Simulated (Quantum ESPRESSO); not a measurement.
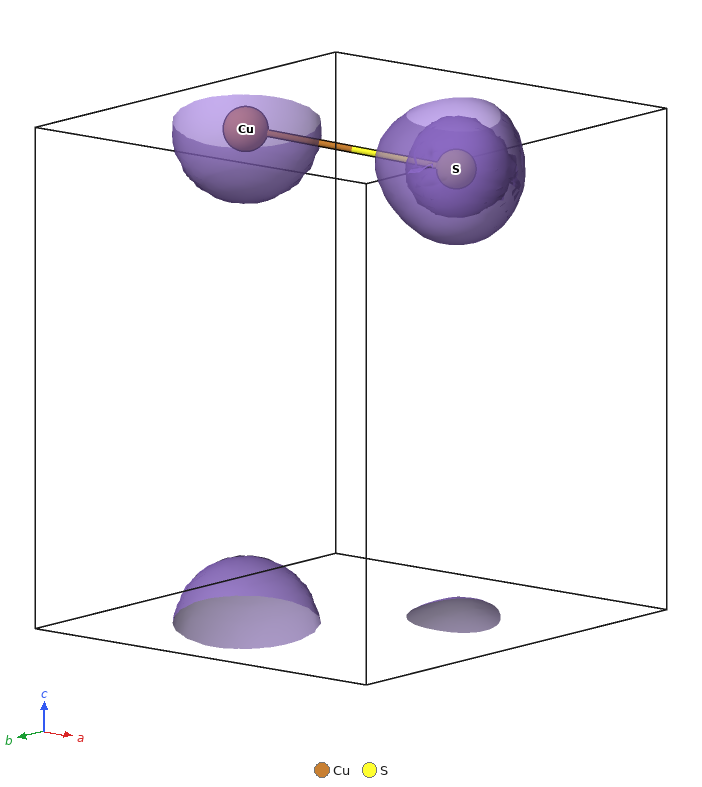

CuS. Isosurface of the valence electron density at 1 e/Å³ (purple), seen at an oblique angle. Sticks mark near contacts.

Space group P3m1; a structure from a database of computed crystals, not necessarily the ambient phase.

Method: Quantum ESPRESSO, Kohn-Sham DFT of a periodic cell, PBE, SSSP 1.3 efficiency PBE.

In a pseudopotential calculation such maps are meaningful between the atoms, not at the nuclei.

Input file:

```
&CONTROL
  calculation = 'scf'
  prefix = 'pwscf'
  outdir = './tmp'
  pseudo_dir = './pseudo'
  tprnfor = .true.
  tstress = .true.
  disk_io = 'low'
/
&SYSTEM
  ibrav = 0
  nat = 2
  ntyp = 2
  ecutwfc = 55
  ecutrho = 440
  nbnd = 15
  occupations = 'smearing'
  smearing = 'fd'
  degauss = 0.00367493
/
&ELECTRONS
  conv_thr = 4d-10
  electron_maxstep = 120
  mixing_beta = 0.5
/
ATOMIC_SPECIES
Cu    63.5460 Cu.paw.z_11.ld1.psl.v1.0.0-low.upf
S     32.0600 s_pbe_v1.4.uspp.F.UPF
CELL_PARAMETERS angstrom
   3.6230013332    0.0000000000    0.0000000000
  -1.8115006666    3.1376111925    0.0000000000
   0.0000000000    0.0000000000    5.3203560000
ATOMIC_POSITIONS crystal
Cu     0.3333333333    0.6666666667    0.9842140000
S      0.6666666667    0.3333333333    0.8916460000
K_POINTS automatic
9 9 5 0 0 0
```

Run with:

```sh
OMP_NUM_THREADS=1 pw.x -in pw.in > pw.out
OMP_NUM_THREADS=1 pp.x -in pp_density.in > pp_density.out
OMP_NUM_THREADS=1 pp.x -in pp_potential.in > pp_potential.out
```

Below, planes, directions and counts refer to the conventional cell (a = 3.62 Å, b = 3.62 Å, c = 5.32 Å, α = 90.00°, β = 90.00°, γ = 120.00°).

Question: Which contacts does the surface bridge?

Answer: At this value the density breaks into separate islands; it holds about 55 % of the electrons treated as valence. It bridges none of the near contacts. It is pinched off along the shortest Cu–S (2.15 Å) contacts. On the grid the lowest density along these lines, outside the cores, is 0.66 e/Å³ (Cu–S, 2.15 Å).

The PBE single point behind this (2 atoms in its input) needed 52 s on one thread of Arm Neoverse V1. The host was shared, so the time is rough. The version of Quantum ESPRESSO was 7.5.
